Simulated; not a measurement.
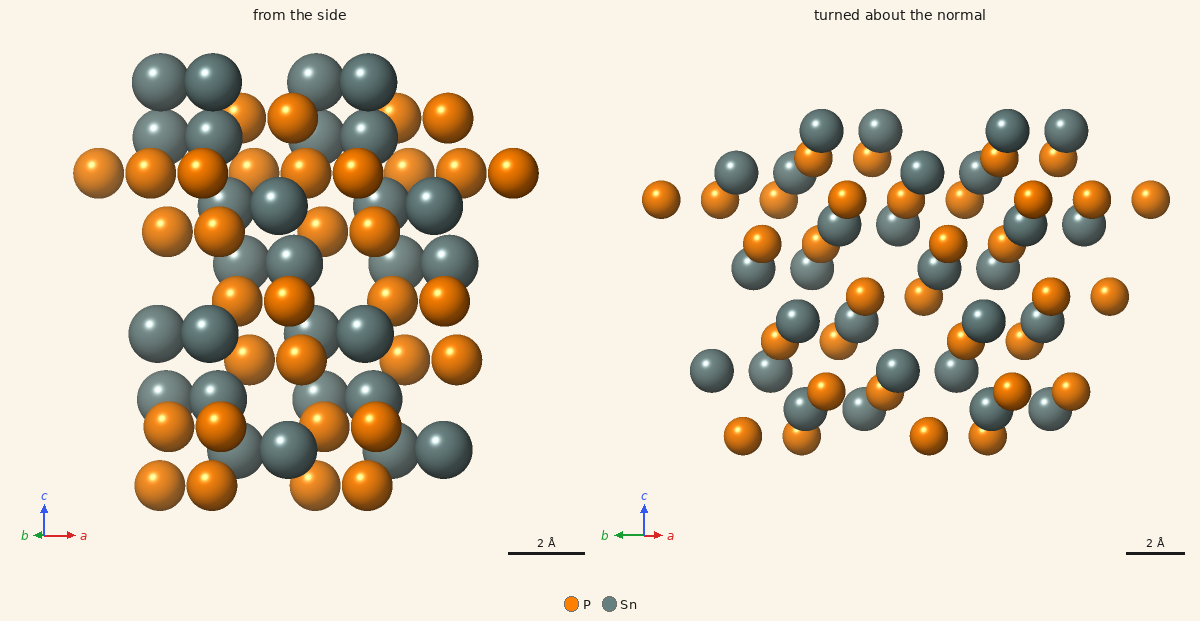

A spheres-only picture of a periodic slab, seen from the side and turned about the normal. The surface normal points up in side views; the vacuum is left out. 2×2 cells are drawn in the plane, with atoms at the edges repeated.

The cell holds 7 Sn, 7 P. The slab was cut from bulk SnP (I4mm).

### Give the termination of both faces.

The top face ends in Sn, the bottom face in P. The faces differ, so the slab can carry a dipole.

### Give the thickness from the bottom atom to the top atom.

About 11 Å from the lowest to the highest atom.

### What facet is shown?

(2 1 1).

Setup: unnamed code, DFT PBE, scalar-relativistic, plane waves, PAW; a 420 eV plane-wave basis, a 9×5×1 k-point mesh, Gaussian smearing of 0.1 eV, no spin polarisation.

### State the work functions.

4.15 eV at the top and 4.94 eV at the bottom.

The model was built from a structure based on an entry of the Crystallography Open Database, from which, or from its relaxed cell, a slab was cut. The atoms were relaxed in a fixed cell with DFT PBE, scalar-relativistic, plane waves, PAW.

Time and hardware: the PBE relaxation behind this (14 atoms in its input) took 43 min of wall time on one thread (processor not recorded). The command was `dft run input.yaml --threads 1 --pin off --max-ram 3072MiB --backend cpu --events-out ev --progress --plain --runs-dir out`. The program was a development build.
